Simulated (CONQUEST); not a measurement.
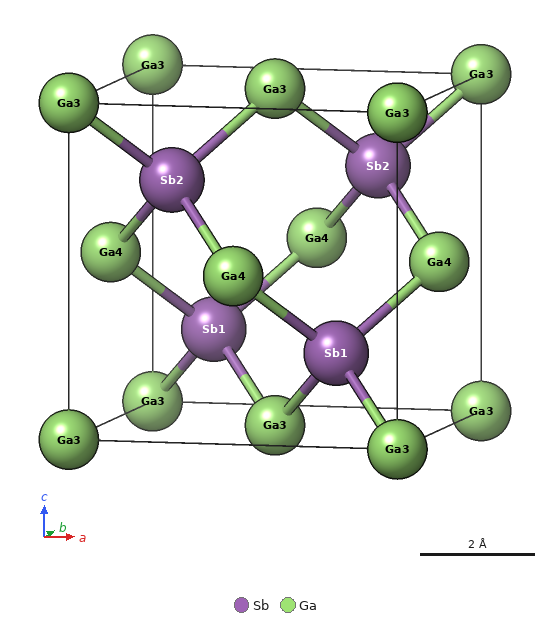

The input geometry (ball-and-stick view of the cell 2 times as large as that of the calculation, set on its symmetry axes, seen slightly off an axis; atoms are numbered from 1 in the order of the input).

Single-point calculation at one volume of an equation of state, with input and output: GaSb

The run: single-point calculation at one volume of an equation of state of GaSb (4 atoms in the cell). Method and program: Kohn-Sham DFT of a periodic cell, PBE, PseudoDojo NC PBE, no spin polarisation (CONQUEST 1.3).

The structure derives from an entry of the Crystallography Open Database. It belongs to a series of runs on one base structure; here: volume scaled by 0.94.

**Output**
```
Simulation cell dimensions:     8.0082 a0 x     8.0082 a0 x    11.3253 a0

      Atomic coordinates (a0)
         Atom         X         Y         Z  Species
            1    0.0000    4.0041    2.8313        1
            2    4.0041    0.0000    8.4940        1
            3    0.0000    0.0000    0.0000        2
            4    4.0041    4.0041    5.6627        2

         Monkhorst-Pack mesh:   6 x   6 x   5 gamma-centred
        This calculation includes non-local pseudopotentials,
         with a maximum core radius of      8.05697590

    Job title: GaSb
    Job to be run: static calculation

    Ground state search:
      Support functions represented with PAO basis
      1:1 PAO to SF mapping
      Non-spin-polarised electrons
      Solving for the K matrix using diagonalisation
      Using Fermi-Dirac smearing

    Integration grid size:     48 x   48 x   60

    Integration grid spacing:  0.167 a0 x 0.167 a0 x 0.189 a0

    Number of species:  2
    --------------------------------------------------------
    |   #  mass (au)  Charge (e)  SF Rad (a0)  NSF  Label  |
    --------------------------------------------------------
    |   1    121.750      15.000        7.739   14  Sb     |
    |   2     69.720      13.000        8.305   14  Ga     |
    --------------------------------------------------------
          SCF tolerance:                 0.00000100
          SCF iterations:               100

    The functional used will be GGA PBE96

           radial cut-off to be used is taken to be max PAO cut-off radius for this species:    7.435009

           greatest ang. mom. for making density from PAOs:  2

           radial cut-off to be used is taken to be max PAO cut-off radius for this species:    8.056976

           greatest ang. mom. for making density from PAOs:  2
    Minimum blocs/proc is     2160. Maximum blocs/proc is     2160
    set_atom_dens: In set_atomic_density, electrons :      56.000000000000
 matrix_size & matrix_size_padH =           56          56

    Screened ion int: energy:    -258.584949808206 Ha

    new_SC_potl: Starting.  Tolerance:  0.10000E-05

    PulayMixSC: Starting Pulay mixing, A_up =  0.500 A_dn =  0.500
    PulayMixSC: Spin non-polarised calculation.
          Harris-Foulkes Energy            :      -334.797836983454658 Ha
          GroundState Energy (E-(1/2)TS)   :      -334.797837176099449 Ha
          Free Energy (E-TS)               :      -334.797837368744183 Ha
          DFT Total Energy                 :      -334.778501190851273 Ha
          Total number of electrons        :        55.999999999997932
    PulayMixSC: Pulay iteration     1 residual:              0.14192E-02
          Harris-Foulkes Energy            :      -334.786388225393921 Ha
          GroundState Energy (E-(1/2)TS)   :      -334.786388446364526 Ha
          Free Energy (E-TS)               :      -334.786388667335132 Ha
          DFT Total Energy                 :      -334.785346953738610 Ha
          Total number of electrons        :        56.000019968650129
    PulayMixSC: Pulay iteration     2 residual:              0.50566E-03
          Harris-Foulkes Energy            :      -334.785707924272060 Ha
          GroundState Energy (E-(1/2)TS)   :      -334.785708109504924 Ha
          Free Energy (E-TS)               :      -334.785708294737844 Ha
          DFT Total Energy                 :      -334.785735391252501 Ha
          Total number of electrons        :        56.000032108954983
    PulayMixSC: Pulay iteration     3 residual:              0.14224E-03
          Harris-Foulkes Energy            :      -334.785737287776215 Ha
          GroundState Energy (E-(1/2)TS)   :      -334.785737469791798 Ha
          Free Energy (E-TS)               :      -334.785737651807381 Ha
          DFT Total Energy                 :      -334.785736311288645 Ha
          Total number of electrons        :        56.000037821627934
    PulayMixSC: Pulay iteration     4 residual:              0.34654E-04
          Harris-Foulkes Energy            :      -334.785736861799023 Ha
          GroundState Energy (E-(1/2)TS)   :      -334.785737043876111 Ha
          Free Energy (E-TS)               :      -334.785737225953255 Ha
          DFT Total Energy                 :      -334.785736854600088 Ha
          Total number of electrons        :        56.000039078831811
    PulayMixSC: Pulay iteration     5 residual:              0.98066E-06
    PulayMixSC: Reached SCF tolerance of  0.98066E-06 after      5 iterations
      | Number of electrons      =        56.000039
      |* band energy as 2Tr[K.H] =       -45.351213108165211 Ha
      |  screened ion-ion energy =      -258.584949808206488 Ha
      |  Ha correction           =         1.769202280123661 Ha
      |  XC correction           =       -32.618774272179927 Ha
      | GS Energy as E-(1/2)TS   =      -334.785737043876111 Ha
      | Free Energy as E-TS      =      -334.785737225953255 Ha
      |* Harris-Foulkes energy   =      -334.785736861799023 Ha
      |* DFT total energy        =      -334.785736854600088 Ha
      |  estimated accuracy      =        -0.000000007198935 Ha

    force: Forces on atoms (Ha/a0)
    force:  Atom   X              Y              Z
    force:     1  -0.0000000000   0.0000000000  -0.0000000000
    force:     2   0.0000000000  -0.0000000000   0.0000000000
    force:     3  -0.0000000000   0.0000000000  -0.0000000000
    force:     4   0.0000000000  -0.0000000000   0.0000000000

    force: Maximum force :        0.00000000(Ha/a0) on atom         3 in z direction
    force: Force Residual:        0.00000000 Ha/a0
    force: Total stress:         -9.46924342     0.00000000     0.00000000 GPa
                            -0.00000000    -9.46924341     0.00000000
                             0.00000000     0.00000000    -9.20865809
    force: Average pressure:      9.38238164 GPa

    force: Finished force
    get_E_and_F: Change in energy during last step of electronic optimisation:  0.42598E-06

    BIBLIOGRAPHY: Please consider citing the following references in the conquest.bib file

    CONQUEST:         Bowler2002pt, Miyazaki2004, Nakata2020
    Basis:            Bowler2019
    DM:               Bowler:2006xr
    Pseudopotentials: Hamann2013, Bowler2019
    XC functional:    Perdew1996
```

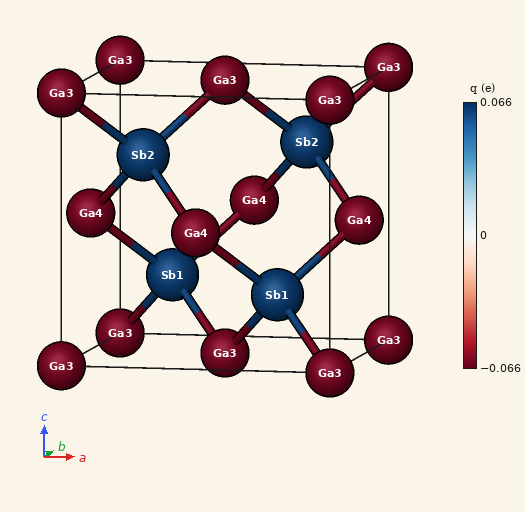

Mulliken charges, as the colour of each atom (ball-and-stick view of the cell 2 times as large as that of the calculation, set on its symmetry axes, seen slightly off an axis; atoms are numbered from 1 in the order of the input). By element: Sb +0.06 and Ga −0.06 e.

The run was set up as follows.

**Input**
```
IO.Title GaSb
IO.Coordinates coords.dat
IO.FractionalAtomicCoords T
IO.Iprint 2
IO.Iprint_init 1
General.NumberOfSpecies 2
General.PseudopotentialType hamann
AtomMove.TypeOfRun static
AtomMove.FullStress T
Grid.PointsAlongX 48
Grid.PointsAlongY 48
Grid.PointsAlongZ 60
DM.SolutionMethod diagon
Diag.MPMesh T
Diag.GammaCentred T
Diag.MPMeshX 6
Diag.MPMeshY 6
Diag.MPMeshZ 5
Diag.kT 0.00183747
minE.SCTolerance 1e-6
SC.MaxIters 100
IO.AtomChargeOutput T
%block ChemicalSpeciesLabel
1 121.750 Sb
2 69.720 Ga
%endblock
```

Launched with:
```bash
Conquest
```

**Summary**

```tsv
quantity	value
outcome	converged
space group (tolerance 0.01 Å)	F-43m (216)
electrons treated	56
free energy	−9109.9840 eV
Fermi energy	−4.168 eV
gap on the k-point mesh	0.86 eV
pressure	9.38 GPa
largest force (length of the vector)	under 0.001 eV/Å
hardware	1 thread of Intel Xeon (Sapphire Rapids), 16 GiB of memory available, shared host
wall time	38 s
peak memory	0.88 GiB
```

**Remarks**

Points of doubt noted for this run: small atomic basis. The cell is under a pressure of 9.4 GPa at this level, so it is not at its equilibrium volume.
